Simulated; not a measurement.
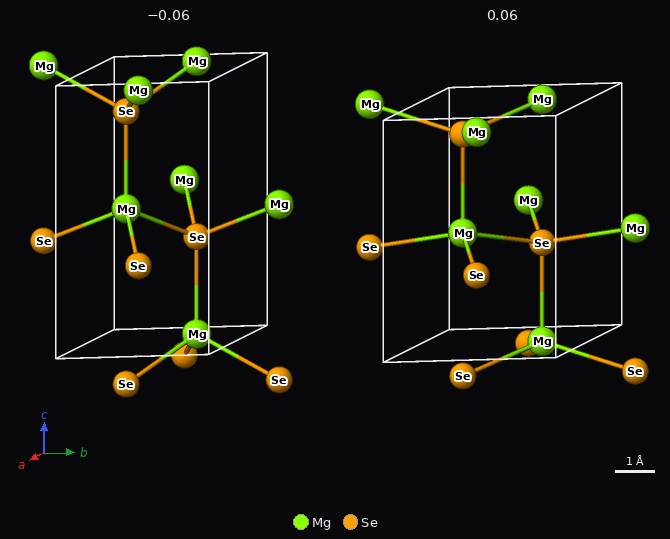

Crystalline MgSe (set up in P6_3mc), under biaxial strain in the a–b plane (c and atoms relaxed), with energies (extrapolated to zero smearing) counted from the relaxed crystal, which is the row at zero. The picture shows the first and the last member. Style: ball-and-stick. Shown: the cell of the calculation, slightly off an axis.

Computed with an electronic-structure code: DFT PBE, scalar-relativistic, plane waves, PAW. Settings: plane-wave cutoff 420 eV; k-point mesh 6 × 6 × 4; occupations gaussian; smearing width 0.02 eV; no spin polarisation; force threshold 0.008 eV/Å.

| strain | energy (meV/atom) | a (Å) | c (Å) | band gap (eV) |
| --- | --- | --- | --- | --- |
| −0.06 | 51.88 | 4.000 | 7.214 | 2.43 |
| −0.04 | 22.49 | 4.085 | 7.104 | 2.56 |
| −0.02 | 5.57 | 4.171 | 6.990 | 2.62 |
| 0.0 | 0.00 | 4.256 | 6.865 | 2.56 |
| 0.02 | ? | ? | ? | ? |
| 0.04 | 18.32 | 4.426 | 6.589 | 2.11 |
| 0.06 | 39.18 | 4.511 | 6.400 | 1.91 |

Estimate the missing row from the others, and compare with the calculation.

A parabola through three neighbouring rows (0.0, 0.04, 0.06) gives, with Lagrange weights, (0.3333)(0.00) + (1.0000)(18.32) + (−0.3333)(39.18) = 5.26 meV/atom. The calculation gives 4.68 meV/atom (a = 4.341 Å, c = 6.737 Å). The estimate is 0.58 meV/atom too high. For the gap a parabola through the rows 0.0, 0.04, 0.06 gives 2.33 eV, and the calculation 2.33 eV (semilocal gaps, lower than measured ones as a rule). From the first member to the last: Mg–Se 2.530 → 2.669 Å, Mg–Se 2.575 → 2.615 Å.

The whole series:

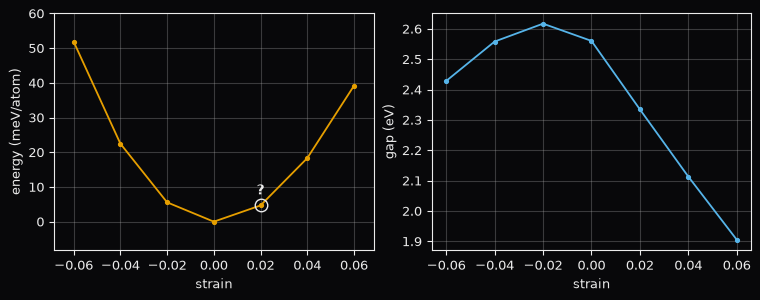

Wall-clock times with 4 atoms in the input, where recorded: PBE single point, 4.7 s on one thread of Intel Xeon Platinum 8375C (Ice Lake); PBE cell relaxation (6 runs), 24 to 40 s each on one thread of Arm Neoverse V2. Launch command: `dft run input.yaml --threads 1 --pin off --max-ram 2560MiB --backend cpu --events-out ev --progress --plain --runs-dir out`. The times give a sense of scale, and aren't a controlled comparison. The hosts were shared, and the program was a development build.
